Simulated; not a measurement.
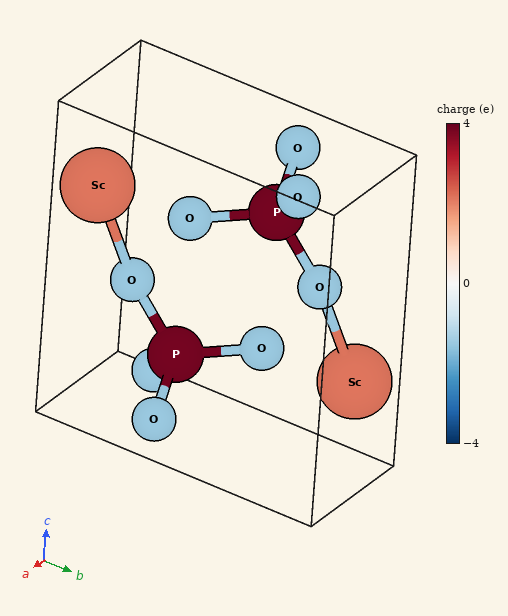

We look at a ball-and-stick model of the crystal slightly off an axis. The edges of the simulation cell are marked. The atoms of this ScPO₄ cell are coloured by their Bader charge.

Calculation details: DFT, PAW plane waves, PBE; wavefunction cutoff 420 eV, a 6×6×6 k-point grid, Fermi-Dirac smearing of 0.1 eV, no spin polarisation. The pressure of the cell is 15 GPa.

Q: What do the colours say about charge transfer?

A: Most positive: P; most negative: O. Charges: about Sc +2.1 e; P +3.8 e; O -1.5 e.

Where the cell comes from: a structure as deposited in the Crystallography Open Database, scaled to 97.2 % of the listed volume. No relaxation was applied. It was the input of a calculation with the program.

At this level of theory the cell isn't at rest (compressed, at 15 GPa and force components up to 1.0 eV/Å), so its distances can differ from those at equilibrium, the more so the softer the solid.

The run behind this (12 atoms in its input) needed 2 min of wall time on one thread (processor not recorded). The program was a development build.
